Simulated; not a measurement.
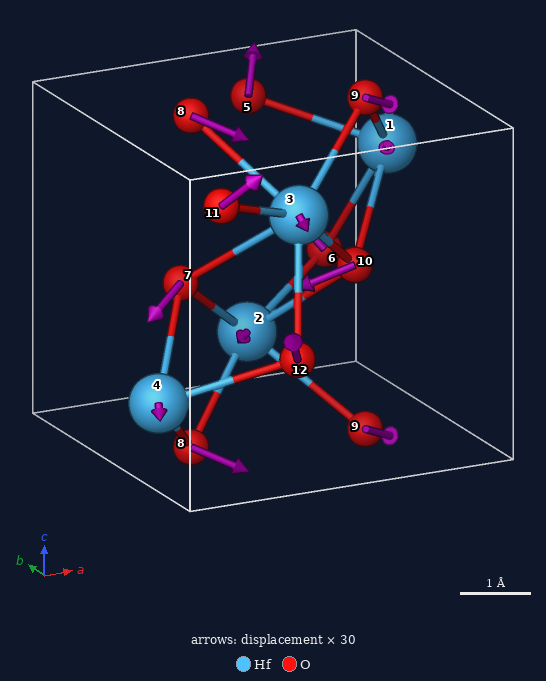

A relaxation of solid HfO2 (set up in Pca2_1). The starting structure is drawn; purple arrows show the displacements (the part carried along by the change of the cell is left out), magnified 30 times.

A ball-and-stick model of the cell of the calculation, seen from a free direction.

The run lets cell and atoms move.

The calculation used Kohn-Sham DFT of a periodic cell, PBE, built-in PAW.

Input
```yaml
crystal:
  lattice:
    - [5.21946336, 0.0, 0.0]
    - [0.0, 5.00476369, 0.0]
    - [0.0, 0.0, 5.03268505]
  atoms:
    - { symbol: Hf, position: [0.966994, 0.73252082, 0.74144035] }
    - { symbol: Hf, position: [0.533006, 0.73252082, 0.24144035] }
    - { symbol: Hf, position: [0.466994, 0.26747918, 0.74144035] }
    - { symbol: Hf, position: [0.033006, 0.26747918, 0.24144035] }
    - { symbol: O, position: [0.63212745, 0.9286454, 0.87926726] }
    - { symbol: O, position: [0.86787255, 0.9286454, 0.37926726] }
    - { symbol: O, position: [0.23394852, 0.53988305, 0.49229239] }
    - { symbol: O, position: [0.26605148, 0.53988305, 0.99229239] }
    - { symbol: O, position: [0.76605148, 0.46011695, 0.99229239] }
    - { symbol: O, position: [0.73394852, 0.46011695, 0.49229239] }
    - { symbol: O, position: [0.13212745, 0.0713546, 0.87926726] }
    - { symbol: O, position: [0.36787255, 0.0713546, 0.37926726] }
hamiltonian:
  xc: pbe
  pseudopotentials: { kind: paw }
kpoints:
  mp_grid: { grid: [5, 6, 5] }
scf:
  occupations: { method: fermi_dirac, width: 0.05 }
output:
  forces: true
  stress: true
relax:
  f_tol: 0.01
  max_steps: 40
  cell: { stress_tol: 0.05 }
```

Run as
```bash
dft run input.yaml --threads 2 --pin off --max-ram 5120MiB --backend cpu --events-out ev --progress --plain --runs-dir out
```

### Atoms of which element are displaced furthest, and by how much?

Oxygen: up to 0.031 Å, against 0.010 Å for hafnium.

### What did the optimiser do to the structure, and how much energy did it gain?

Over 6 accepted moves (9 points after the start) the energy falls by 0.154 eV per cell of the calculation. The largest force component goes from 0.09 to 0.0011 eV/Å. The pressure goes from 9.76 to 0.02 GPa. The line search rejected the trial step at point 3 of the run, counted from 0. At 2 points the geometry stayed and the basis and grid were re-selected for the new cell (energy shift of 32.9 meV per cell of the calculation at most each time). The largest moves relative to the cell, 0.031 Å, are those of O7, O8, O9 and O10. O7 goes along [−2 −1 −1]. Largest moves by element: O 0.031 Å, Hf 0.010 Å. The volume changes by +4.1 %, with a 5.219 → 5.294 Å (+1.4 %), b 5.005 → 5.069 Å (+1.3 %), c 5.033 → 5.101 Å (+1.4 %). Among the contacts that change: Hf1–Hf3 3.497 → 3.552 Å, Hf1–Hf4 3.445 → 3.498 Å, Hf1–O8 2.227 → 2.279 Å, Hf1–Hf2 3.386 → 3.436 Å. The space group stays Pca2_1 (No. 29).

Cost: the PBE cell relaxation behind this (12 atoms in its input) took 1.8 min of wall time on 2 threads of Intel Xeon Platinum 8581C (Emerald Rapids), with a peak memory of 0.71 GiB. The host was shared with other jobs. The program was a development build.
